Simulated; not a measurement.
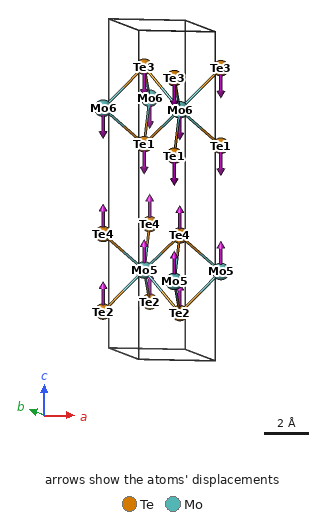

Phonons of solid Te₂Mo, space group P6₃/mmc (No. 194), at the zone centre. The optical levels lie at 11 (×2), 11, 114 (×2), 114 (×2), 168 (×2), 229 (×4), 281, 283 cm⁻¹. One mode is drawn. The purple arrows give the relative displacements of the atoms. Style: ball-and-stick. Shown: the cell of the calculation, slightly off an axis.

Method: DFT PBE, scalar-relativistic, plane waves, PAW. Settings: plane-wave cutoff 420 eV; k-point mesh 12 × 12 × 2; occupations fixed; no spin polarisation.

Frequencies are those without the non-analytic (LO–TO) term.

Which of these frequencies is the drawn mode's?

Answer. The level at 11 cm⁻¹. This is the B₁g mode, optical level 2 of 8, counted from below, silent by symmetry (neither infrared- nor Raman-active). All motion is along c; whole layers move rigidly against one another; the kinetic energy is shared as Te 73 %, Mo 27 %. The frequency is so near zero that its sign isn't certain.

Limits of the set-up: without a dispersion correction the spacing of layers or molecules that only dispersion holds together is unreliable.
